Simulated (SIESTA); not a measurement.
## A series of single points on AlNi

System: AlNi (2 atoms in the cell).
Method: Kohn-Sham DFT of a periodic cell, PBEsol, PseudoDojo 0.4 standard, converted to PSML, spin-polarised (SIESTA 5.4.2).

The 7 runs differ only in the geometry, by an even scaling of the cell at fixed fractional positions. The structure derives from a Materials Project entry.

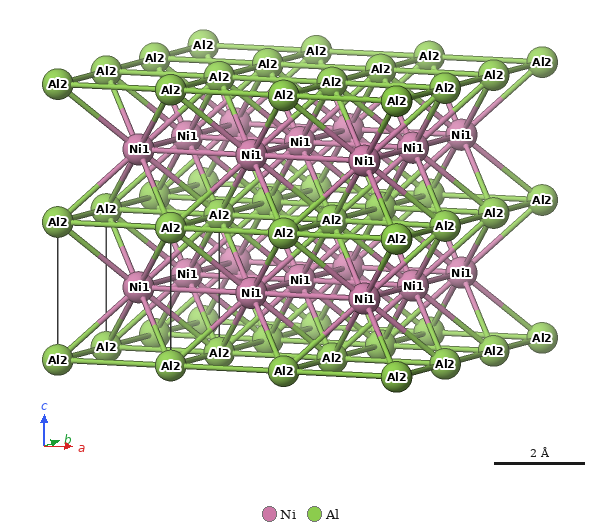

Figure 1. The structure of run 4 (ball-and-stick view of the cell of the calculation, repeated 3 × 3 × 2, seen slightly off an axis; atoms are numbered from 1 in the order of the input). An atom can appear more than once, as a periodic image.

### Input of run 4
```
SystemName                      AlNi
SystemLabel                     AlNi
NumberOfSpecies                 2
NumberOfAtoms                   2
%block ChemicalSpeciesLabel
  1  28 Ni
  2  13 Al
%endblock ChemicalSpeciesLabel

LatticeConstant                 1.0 Ang
%block LatticeVectors
     1.9386940000    -1.9531901500     0.0000000000
     1.9386940000     1.9531901500     0.0000000000
     0.0000000000     0.0000000000     3.0994300413
%endblock LatticeVectors
AtomicCoordinatesFormat         Fractional
%block AtomicCoordinatesAndAtomicSpecies
     0.5000000000     0.5000000000     0.5000000000  1  Ni
     0.0000000000     0.0000000000     0.0000000000  2  Al
%endblock AtomicCoordinatesAndAtomicSpecies

%block kgrid.MonkhorstPack
   10   0   0  0.0
    0  10   0  0.0
    0   0   9  0.0
%endblock kgrid.MonkhorstPack
XC.Functional                   GGA
XC.Authors                      PBEsol
PAO.BasisSize                   DZP
PAO.EnergyShift                 0.003 Ry
Mesh.Cutoff                     800 Ry
Spin                            polarized
%block DM.InitSpin
    1   1.000
    2   0.000
%endblock DM.InitSpin
OccupationFunction              FD
ElectronicTemperature           0.05 eV
MaxSCFIterations                200
SCF.MustConverge                false
SCF.Mixer.Method                Pulay
SCF.Mixer.Weight                0.1
SCF.Mixer.History               10
SCF.DM.Tolerance                5.0e-05
SCF.H.Tolerance                 1.0e-03 eV
WriteForces                     true
Charge.Mulliken                 end
Charge.Hirshfeld                end
Charge.Voronoi                  end
SaveRho                         true
SaveElectrostaticPotential      true
%block PAO.Basis
  Ni 5
  n=3 0 2
    2.437 0.000
  n=4 0 2
    7.067 0.000
  n=3 1 2
    2.721 0.000
  n=4 1 1
    7.067
  n=3 2 2
    4.466 0.000
%endblock PAO.Basis
```

Command:
```bash
siesta < AlNi.fdf > AlNi.out 2>&1
```

Run 2 has the same physical settings and fractional positions; its lattice vectors (Å) are:
```
   1.912492   -1.926792    0.000000
   1.912492    1.926792    0.000000
   0.000000    0.000000    3.057541
```

### Results, with one run withheld

| run | volume per atom (Å³) | free energy per atom, from the lowest run given (meV) | pressure (GPa) |
| --- | --- | --- | --- |
| 1 | 11.032 | 23.43 | 11.70 |
| 2 | 11.267 | ? | ? |
| 3 | 11.502 | 1.79 | 3.24 |
| 4 | 11.736 | 0.00 | −0.70 |
| 5 | 11.971 | 3.49 | −3.93 |
| 6 | 12.206 | 11.38 | −6.80 |
| 7 | 12.441 | 23.37 | −9.53 |

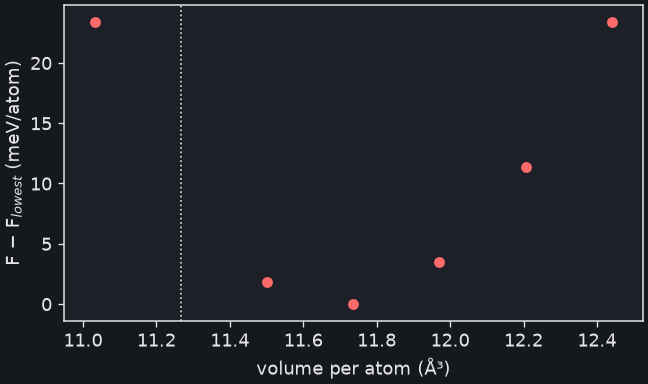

Figure 2. Free energy per atom of the runs given; the dotted line marks run 2.

Fit the runs given and predict run 2.

A cubic polynomial in V^(−2/3) (the Birch–Murnaghan form), fitted to the 6 runs given, misses them by at most 0.05 meV per atom. With x = V^(−2/3) − 0.19294 Å⁻², it reads F = 0.48434 − 898.67 x + 3.8457e+05 x² + 1.136e+06 x³ (meV per atom). At run 2 it gives 9.31 meV per atom, and the run itself gives 9.55. The slope of the fit gives a pressure −dF/dV of 7.29 GPa there, and the run prints 7.41 GPa. The two needn't agree exactly: the fit is approximate, and the printed stress carries an error of its own. The fit has its minimum at 11.694 Å³ per atom, where V d²F/dV² gives 178 GPa. Cell shape and fractional positions are held, so this is the stiffness under even scaling; the relaxed bulk modulus wasn't computed.

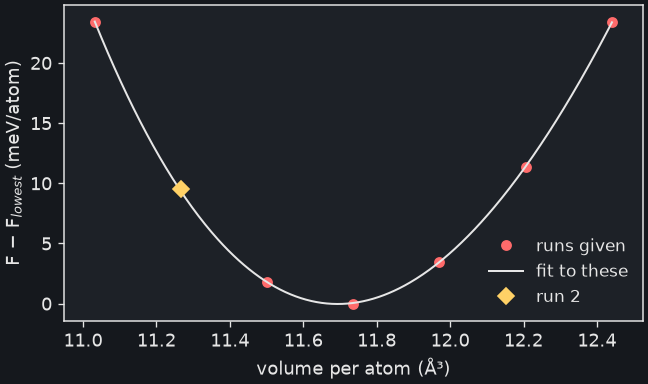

Figure 3. The fit and the withheld run.

### Some lines of the output (run 2)
```
[...]
outcell: Cell volume (Ang**3)        :     22.5339
stepf: Fermi-Dirac step function
siesta: Etot    =     -4621.322119
siesta: FreeEng =     -4621.328650
        iscf     Eharris(eV)        E_KS(eV)     FreeEng(eV)     dDmax    Ef(eV) dHmax(eV)
siesta: E_KS(eV) =            -4625.9906
siesta: E_KS - E_eggbox =     -4625.9906
siesta: Etot    =     -4625.990597
siesta: FreeEng =     -4625.998184
siesta:         Fermi =      -6.361904
siesta: Cell volume =         22.533926 Ang**3
    Orbital volume contribution        =           2.568873 eV
```

Notes: Points of doubt noted for this run: mulliken charges mean little with such far-reaching orbitals. With a small basis of atomic orbitals these values can differ much from converged plane-wave results.

Time and hardware: 7 timed runs behind this (PBEsol single point; inputs of 2 atoms) needed 3.6 to 4.5 min of wall time each (median 4.1 min), on one thread of Intel Xeon 6975P-C (Granite Rapids). The hosts were shared with other jobs.
